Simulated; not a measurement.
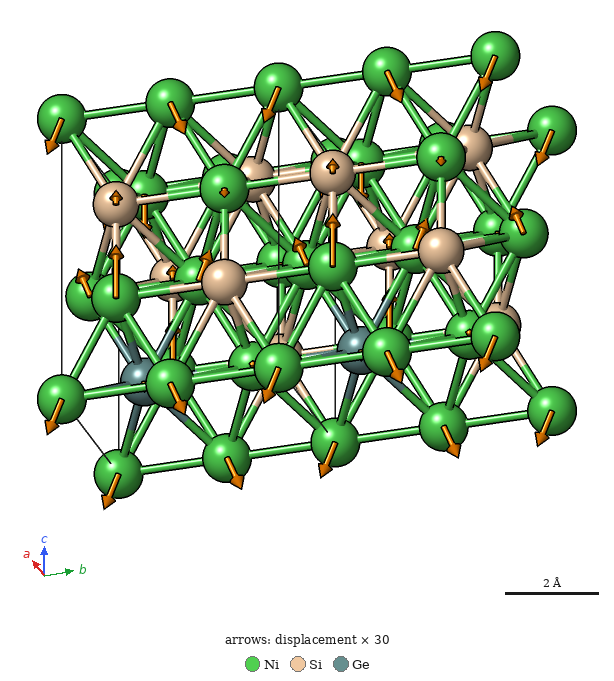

A relaxation of solid Si3Ni8Ge (set up in Pmm2). The starting structure is drawn; orange arrows show the displacements, magnified 30 times.

A ball-and-stick model of the cell of the calculation, repeated 1 × 2 × 1 with one cell outlined, seen from a free direction.

Case: 3 of 4 Ge sites taken by Si, cell and atoms relaxed.

These are results of DFT PBEsol, scalar-relativistic, plane waves, PAW, not measurements.

Input
```yaml
crystal:
  lattice:
    - [-1.9471805175, 3.3726155878, 0.0]
    - [0.0, 0.0, 4.9407885393]
    - [5.8415415525, 3.3726155878, 0.0]
  atoms:
    - { symbol: Ni, position: [1.0, 0.25, 0.3333333333] }
    - { symbol: Ni, position: [0.5, 0.25, 0.8333333333] }
    - { symbol: Ni, position: [0.5, 0.75, 0.1666666667] }
    - { symbol: Ni, position: [1.0, 0.75, 0.6666666667] }
    - { symbol: Ni, position: [0.5, 0.0, 0.5] }
    - { symbol: Ni, position: [0.0, 0.0, 0.0] }
    - { symbol: Ni, position: [0.5, 0.5, 0.5] }
    - { symbol: Ni, position: [0.0, 0.5, 0.0] }
    - { symbol: Si, position: [1.0, 0.75, 0.3333333333] }
    - { symbol: Si, position: [0.5, 0.75, 0.8333333333] }
    - { symbol: Ge, position: [0.5, 0.25, 0.1666666667] }
    - { symbol: Si, position: [1.0, 0.25, 0.6666666667] }
basis:
  ecutwfc: 420
kpoints:
  mp_grid: { grid: [10, 8, 6] }
hamiltonian:
  xc: pbesol
scf:
  occupations: { method: gaussian, width: 0.1 }
output:
  forces: true
  stress: true
  eigenvalues: true
relax:
  adjacent_minimum: "off"
  f_tol: 0.015
  max_steps: 60
  cell: { stress_tol: 0.15 }
```

Run as
```bash
dft run input.yaml --threads 2 --pin off --max-ram 5120MiB --backend cpu --events-out ev --progress --plain --runs-dir out
```

Q: What happened in the run?

A: Ni1 moves most relative to the cell: 0.043 Å along +c. By element the largest moves are Ni 0.043 Å, Si 0.012 Å, Ge 0.009 Å. The volume changes by +0.1 %, with a 3.894 → 3.892 Å (−0.1 %), b 4.941 → 4.944 Å (+0.1 %), c 6.745 → 6.750 Å (+0.1 %). Near-neighbour distances that change, for instance: Ni1–Ni6 2.565 → 2.635 Å, Ni2–Ni5 2.565 → 2.520 Å, Ni5–Ge11 2.565 → 2.601 Å, Ni1–Si12 2.248 → 2.219 Å. The space group stays Pmm2 (No. 25). Over 3 accepted moves (4 points after the start) the energy falls by 39.0 meV per cell of the calculation. Largest force component: 0.5 eV/Å at the start, 0.0088 eV/Å at the end. Pressure: 0.12 GPa at the start and −0.09 GPa at the end. At 1 point the geometry stayed and the basis and grid were re-selected for the new cell (energy shift of 0.1 meV per cell of the calculation at most each time). The run took 11 min on 2 threads of Arm Neoverse V1, on a shared host, peak memory 1.3 GiB.

Limits of the set-up: an element that often carries a moment was run without spin polarisation.
